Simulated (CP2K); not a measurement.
## A series of single points on TiC

System: TiC (2 atoms in the cell).
Method: Kohn-Sham DFT of a periodic cell, PBEsol, GTH-PBE with UZH-TZVP basis, no spin polarisation (CP2K 2026.2).

The 6 runs differ only in the geometry, by an even scaling of the cell at fixed fractional positions. The structure derives from a Materials Project entry.

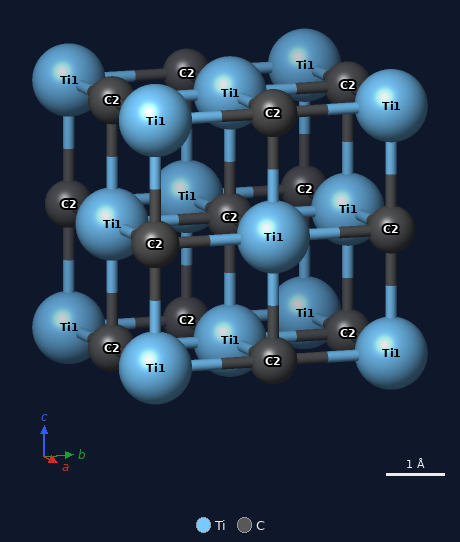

Figure 1. The structure of run 4 (ball-and-stick view of the cell 4 times as large as that of the calculation, set on its symmetry axes, seen slightly off an axis; atoms are numbered from 1 in the order of the input).

## Input of run 4
```
&GLOBAL
  PROJECT tic_eos
  RUN_TYPE ENERGY_FORCE
  PRINT_LEVEL LOW
&END GLOBAL
&FORCE_EVAL
  METHOD QS
  STRESS_TENSOR ANALYTICAL
  &DFT
    BASIS_SET_FILE_NAME BASIS_MOLOPT_UZH
    POTENTIAL_FILE_NAME POTENTIAL_UZH
    WFN_RESTART_FILE_NAME previous-RESTART.kp
    &MGRID
      CUTOFF 450
      REL_CUTOFF 60
      NGRIDS 5
    &END MGRID
    &QS
      METHOD GPW
      EPS_DEFAULT 1.0E-10
    &END QS
    &KPOINTS
      SCHEME MONKHORST-PACK 11 11 11
      GAMMA_CENTERED T
      SYMMETRY T
      SYMMETRY_BACKEND SPGLIB
    &END KPOINTS
    &SCF
      SCF_GUESS RESTART
      EPS_SCF 1.0E-6
      MAX_SCF 100
      ADDED_MOS 13
      CHOLESKY OFF
      EPS_EIGVAL 1.0E-7
      &DIAGONALIZATION ON
        ALGORITHM STANDARD
      &END DIAGONALIZATION
      &MIXING ON
        METHOD BROYDEN_MIXING
        ALPHA 0.4
        BETA 1.5
        NBUFFER 8
      &END MIXING
      &SMEAR ON
        METHOD FERMI_DIRAC
        ELECTRONIC_TEMPERATURE [K] 580.226
      &END SMEAR
    &END SCF
    &XC
      &XC_FUNCTIONAL
        &GGA_X_PBE_SOL
        &END GGA_X_PBE_SOL
        &GGA_C_PBE_SOL
        &END GGA_C_PBE_SOL
      &END XC_FUNCTIONAL
    &END XC
    &PRINT
      &KPOINTS ON
      &END KPOINTS
      &MULLIKEN ON
      &END MULLIKEN
      &MO ON
        ENERGIES T
        OCCUPATION_NUMBERS T
        &EACH
          QS_SCF 0
        &END EACH
        ADD_LAST NUMERIC
      &END MO
    &END PRINT
  &END DFT
  &SUBSYS
    &CELL
      ABC 3.0830729227 3.0830729228 3.0830729228
      ALPHA_BETA_GAMMA 59.9999999993 60.0000000000 60.0000000003
      PERIODIC XYZ
    &END CELL
    &COORD
      SCALED
      Ti  0.0000000000 0.0000000000 0.0000000000
      C   0.5000000000 0.5000000000 0.5000000000
    &END COORD
    &KIND Ti
      BASIS_SET TZVP-MOLOPT-PBE-GTH-q12
      POTENTIAL GTH-PBE-q12
    &END KIND
    &KIND C
      BASIS_SET TZVP-MOLOPT-PBE-GTH-q4
      POTENTIAL GTH-PBE-q4
    &END KIND
    &PRINT
      &ATOMIC_COORDINATES ON
      &END ATOMIC_COORDINATES
      &CELL ON
      &END CELL
    &END PRINT
  &END SUBSYS
  &PRINT
    &FORCES ON
    &END FORCES
    &STRESS_TENSOR ON
    &END STRESS_TENSOR
  &END PRINT
&END FORCE_EVAL
```

Command:
```bash
OMP_NUM_THREADS=1 cp2k.psmp -i tic_eos.inp -o tic_eos.out
```

Run 2 has the same physical settings and fractional positions; its lattice vectors (Å) are:
```
   3.021395    0.000000    0.000000
   1.510697    2.616605    0.000000
   1.510697    0.872202    2.466959
```

## Results, with one run withheld

```csv
run,volume per atom (Å³),"free energy per atom, from the lowest run given (meV)",pressure (GPa)
1,9.548,14.10,11.81
2,9.752,?,?
3,9.955,0.00,−0.28
4,10.361,13.61,−10.12
5,10.564,29.16,−14.33
6,10.767,49.78,−18.12
```

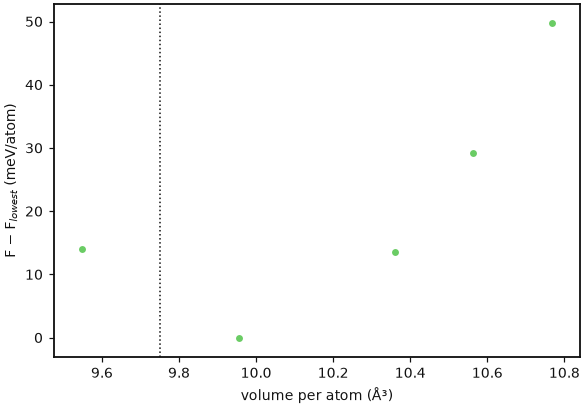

Figure 2. Free energy per atom of the runs given; the dotted line marks run 2.

What should run 2 give?

A cubic polynomial in V^(−2/3) (the Birch–Murnaghan form), fitted to the 5 runs given, misses them by under 0.01 meV per atom. With x = V^(−2/3) − 0.21230 Å⁻², it reads F = 6.2193 − 3155.9 x + 3.9966e+05 x² − 550.29 x³ (meV per atom). At run 2 it gives 3.20 meV per atom, and the run itself gives 3.22. The slope of the fit gives a pressure −dF/dV of 5.43 GPa there, and the run prints 5.46 GPa. The fit has its minimum at 9.944 Å³ per atom, where V d²F/dV² gives 268 GPa: the bulk modulus at this level, since symmetry fixes the shape and the positions.

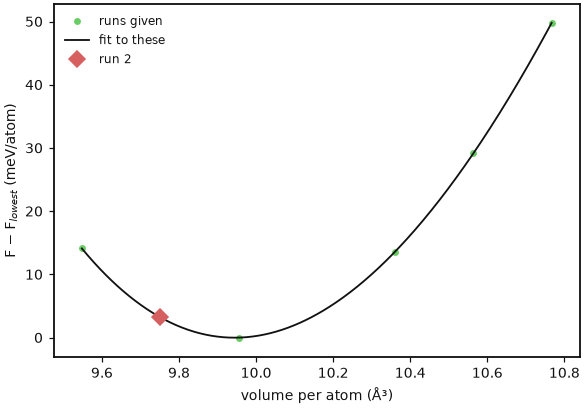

Figure 3. The fit and the withheld run.

## Some lines of the output (run 2)
```
[...]
  Step     Update method      Time    Convergence         Total energy    Change
  Fermi energy:                                                 0.46402059562007
  Total energy:                                               -63.71584205133327
  Total energy (extrapolated to T->0):                        -63.71579515885216
 MO| E(Fermi):            0.464021 a.u.         12.626643 eV
 MO| Band gap:            0.222860 a.u.          6.064342 eV
 MO| Band gap:            0.196514 a.u.          5.347412 eV
 MO| Band gap:            0.146324 a.u.          3.981682 eV
 MO| Band gap:            0.139511 a.u.          3.796292 eV
 MO| Band gap:            0.191022 a.u.          5.197966 eV
 MO| Band gap:            0.220160 a.u.          5.990855 eV
 MO| Band gap:            0.196495 a.u.          5.346908 eV
 MO| Band gap:            0.161784 a.u.          4.402377 eV
 MO| Band gap:            0.115368 a.u.          3.139313 eV
```

Run times: 6 timed runs behind this (PBEsol single point; inputs of 2 atoms) took 1.7 to 4.9 min of wall time each (median 3.5 min), on one thread of Arm Neoverse V2. The hosts were shared, so the times are rough.
